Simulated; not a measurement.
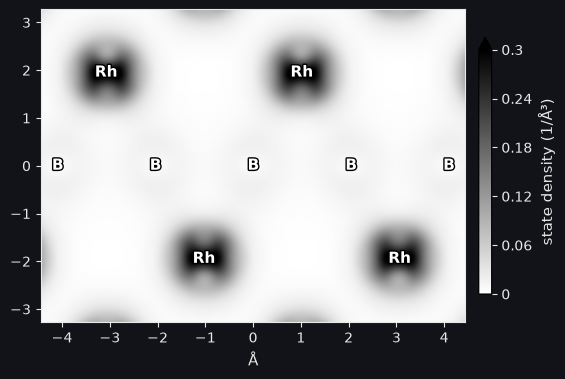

*BRh. Density of the Kohn–Sham states from −1.2 to 0.0 eV about the Fermi level (the filled states just under the Fermi level), scaled to one electron a cell: a map on the (110) plane of the conventional cell.*

Space group P6_3/mmc; the calculation finds a residual pressure of about 3 GPa at this fixed cell. The cell comes from a database of computed structures, not from a measurement.

The calculation used an electronic-structure code, DFT PBE, scalar-relativistic, plane waves, PAW.

Core electrons are frozen (PAW), so the fields are smoothed inside the atomic spheres.

The calculation's input:

```
crystal:
  lattice:
    - [3.3770702812, 0.0, 0.0]
    - [-1.6885351406, 2.9246286539, 0.0]
    - [0.0, 0.0, 4.09568486]
  atoms:
    - { symbol: B, position: [0.0, 0.0, 0.0] }
    - { symbol: B, position: [0.0, 0.0, 0.5] }
    - { symbol: Rh, position: [0.66666667, 0.33333333, 0.75] }
    - { symbol: Rh, position: [0.33333333, 0.66666667, 0.25] }
basis:
  ecutwfc: 420
  fft_grid_basis: typed
kpoints:
  mp_grid: { grid: [12, 12, 8] }
hamiltonian:
  xc: pbe
  pseudopotentials: { kind: paw }
scf:
  occupations: { method: gaussian, width: 0.05 }
  n_extra_bands: 6
output:
  forces: true
  stress: false
  eigenvalues: true
  bader: false
  write_density: false
  volumetric_format: npy
  band_densities:
    - { e_range: [-0.25, 0.25] }
    - { e_range: [-1.2, 0.0] }
    - { e_range: [0.0, 1.2] }
    - { e_range: [-12.61, -8.4] }
    - { e_range: [-8.4, -4.2] }
  dos:
    e_range: [-30, 8]
    de: 0.02
    method: { smearing: { sigma: 0.03, scheme: gaussian } }
    projected: { site_lists: { B: [B], Rh: [Rh] } }
checkpoint:
  read: start.run
  write: ck
  compress: false
  write_wavefunctions: false
  write_every: 100000
```

Launched as:

```sh
dft run input.yaml --threads 1 --pin off --max-ram 2560MiB --backend cpu --events-out ev --progress --plain --runs-dir out
```

The picture shows the conventional cell (a = 3.38 Å, b = 3.38 Å, c = 4.10 Å, α = 90.00°, β = 90.00°, γ = 120.00°).

### Describe these states.

Projected on a minimal set of atomic orbitals (Löwdin), they are Rh 4d (80 %) and B 2p (15 %). In space (atomic cells sized by Bader volumes) the density divides as Rh about 90 % and B about 10 %.

Cost of the run: 8.2 s on 1 thread of Arm Neoverse N1, on a shared host, peak memory 0.35 GiB.
